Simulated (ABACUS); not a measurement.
# PbTe: 7 runs along one coordinate

System: PbTe (Pm-3m, 2 atoms in the cell).
Method: Kohn-Sham DFT of a periodic cell, PBE, PseudoDojo NC SR 0.4.1 PBE standard, no spin polarisation (ABACUS 3.10.1).

The 7 runs differ only in the geometry, by an even scaling of the cell at fixed fractional positions. The structure derives from a Materials Project entry.

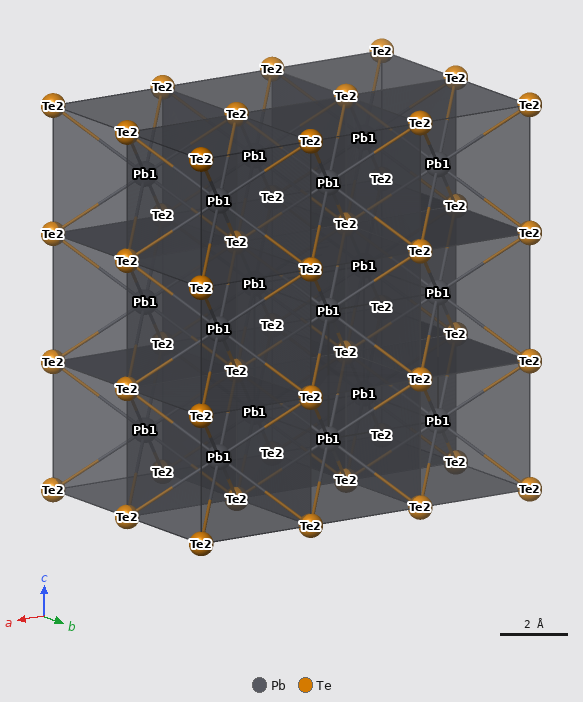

Figure 1. The structure of run 4 (polyhedral view of the cell of the calculation, repeated 2 × 1 × 2, seen at an oblique angle; polyhedra are completed across the faces of the cell; atoms are numbered from 1 in the order of the input).

### Input file of run 4
```
INPUT_PARAMETERS
suffix              TePb
calculation         scf
basis_type          pw
pseudo_dir          ./
symmetry            1
dft_functional      pbe
ecutwfc             83
pseudo_rcut         10
nspin               1
nbands              19
ks_solver           dav
smearing_method     fd
smearing_sigma      0.00367493
scf_thr             1e-08
scf_nmax            100
mixing_type         broyden
mixing_beta         0.7
cal_force           1
cal_stress          1
kpar                4
```

### File STRU of run 4
```
ATOMIC_SPECIES
Pb 207.2000 Pb.upf
Te 127.6000 Te.upf

LATTICE_CONSTANT
1.8897261246

LATTICE_VECTORS
4.0022870000 0.0000000000 0.0000000000
0.0000000000 4.0022870000 0.0000000000
0.0000000000 0.0000000000 4.0022870000

ATOMIC_POSITIONS
Direct

Pb
0.0
1
0.0000000000 0.0000000000 0.0000000000 1 1 1

Te
0.0
1
0.5000000000 0.5000000000 0.5000000000 1 1 1
```

### File KPT of run 4
```
K_POINTS
0
Gamma
7 7 7 0 0 0
```

Command:
```bash
OMP_NUM_THREADS=1 mpirun -np 4 abacus > log
```

Run 2 differs from it as follows:
```diff
-4.0022870000 0.0000000000 0.0000000000
-0.0000000000 4.0022870000 0.0000000000
-0.0000000000 0.0000000000 4.0022870000
+3.9481954097 0.0000000000 0.0000000000
+0.0000000000 3.9481954097 0.0000000000
+0.0000000000 0.0000000000 3.9481954097
```

### Results, with one run withheld

| run | volume per atom (Å³) | free energy per atom, from the lowest run given (meV) | pressure (GPa) |
| --- | --- | --- | --- |
| 1 | 30.132 | 16.46 | 2.84 |
| 2 | 30.773 | ? | ? |
| 3 | 31.414 | 1.77 | 0.86 |
| 4 | 32.055 | 0.00 | 0.00 |
| 5 | 32.696 | 1.49 | −0.77 |
| 6 | 33.337 | 5.93 | −1.47 |
| 7 | 33.978 | 13.04 | −2.11 |

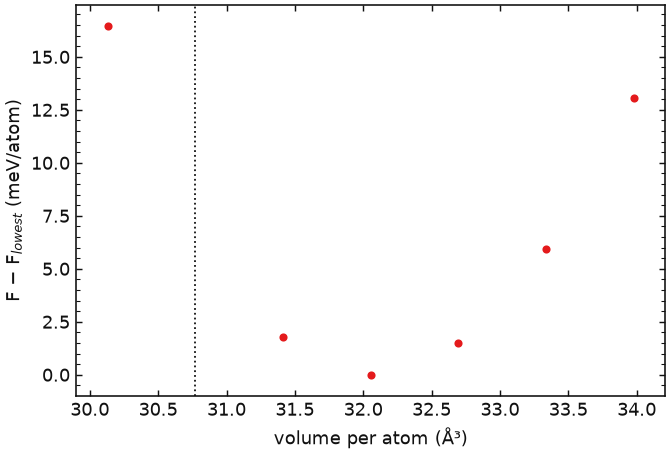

Figure 2. Free energy per atom of the runs given; the dotted line marks run 2.

What should run 2 give?

A cubic polynomial in V^(−2/3) (the Birch–Murnaghan form), fitted to the 6 runs given, misses them by under 0.01 meV per atom. With x = V^(−2/3) − 0.09875 Å⁻², it reads F = 0.09263 − 585.17 x + 9.3124e+05 x² − 2.8669e+05 x³ (meV per atom). At run 2 it gives 7.13 meV per atom, and the run itself gives 7.14. The slope of the fit gives a pressure −dF/dV of 1.82 GPa there, and the run prints 1.80 GPa. The fit has its minimum at 32.072 Å³ per atom, where V d²F/dV² gives 40.6 GPa: the bulk modulus at this level, since symmetry fixes the shape and the positions.

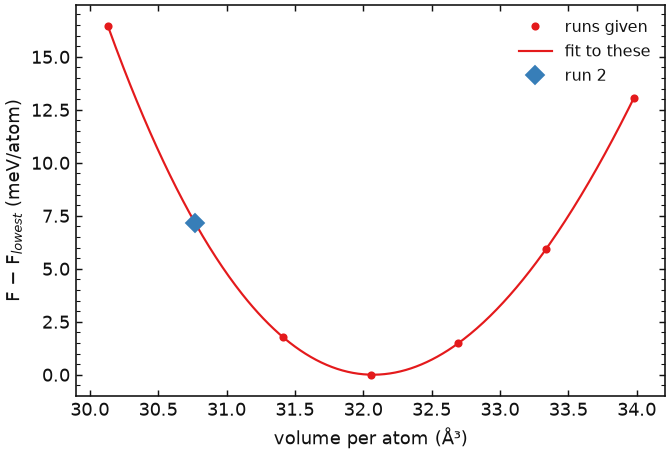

Figure 3. The fit and the withheld run.

### Some lines of the output (run 2)
```
[...]
                             Volume (A^3) = 61.5454
 E_Fermi        0.7598086639         10.3377272191
 E_Fermi        0.7814931938         10.6327603843
 E_Fermi        0.7765833882         10.5659590518
 E_Fermi        0.7773918758         10.5769590897
 E_Fermi        0.7770863242         10.5728018473
 E_Fermi        0.7770798303         10.5727134933
 E_Fermi        0.7770765433         10.5726687708
 E_KS(sigma->0) -350.5073301089      -4768.8968802480
 E_Fermi        0.7770841194         10.5727718485
 final etot is -4768.9045089 eV
 EFERMI = 10.572771849 eV
 TOTAL-PRESSURE: 18.018961 KBAR
 !FINAL_ETOT_IS -4768.9045089300889231 eV
```

Notes: Spin–orbit coupling is left out, which matters for Pb.

Timing: 7 timed runs behind this (PBE equation of state; inputs of 2 atoms) took 3.8 to 4.3 s of wall time each (median 4.1 s), on 4 MPI ranks of AMD EPYC 9R45 (Zen 5). The hosts were shared with other jobs, which can slow a run.
